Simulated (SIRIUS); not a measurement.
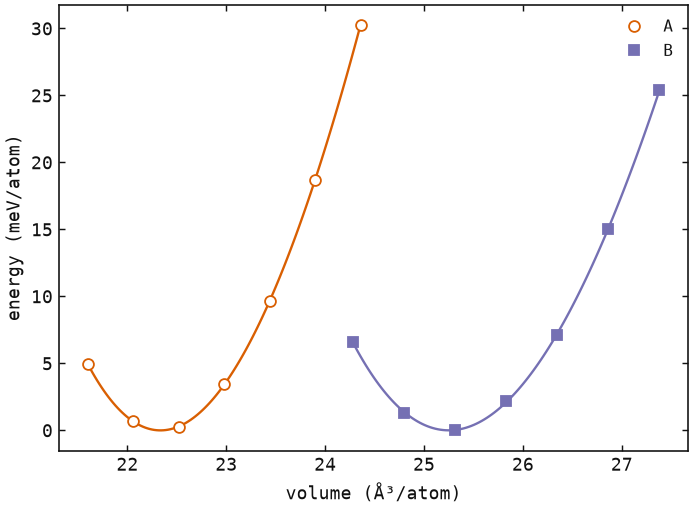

The figure compares two calculations of the energy against volume, each curve from its own zero. The first is for CaS, space group Fm-3m (No. 225).

The cell holds 2 atoms.

Method: all-electron LAPW DFT, no spin polarisation; energies at scaled volumes of the given cell, shape and fractions fixed, counted from the fit's minimum, third-order Birch-Murnaghan fit (SIRIUS 7.12.0). Level: PBEsol.

```
         setting                                                              value
          k mesh                                                              8×8×8
     occupations                                                        Fermi–Dirac
  smearing width                                                            0.05 eV
      potentials                                               all electron FP LAPW
program settings  basis apw+lo standard, gk cutoff 3.41 1/bohr, pw cutoff 20 1/bohr
```

In the second, S is replaced by Se on all its sites, which gives CaSe in the same structure.

Q: Which of A and B is the second calculation, and what did the change do?

A: B. The equilibrium volume rises from 22.33 to 25.25 Å³/atom (+13 %) and the bulk modulus falls from 61.8 to 52.5 GPa (−15 %).

V0 and the bulk modulus come from third-order Birch–Murnaghan fits.

Of two timed runs behind this (PBEsol equation of state; inputs of 2 atoms), the shorter took 3.5 min of wall time and the longer 3.7 min, on one thread of Intel Xeon 6975P-C (Granite Rapids) or Intel Xeon Platinum 8488C (Sapphire Rapids). The hosts were shared with other jobs.
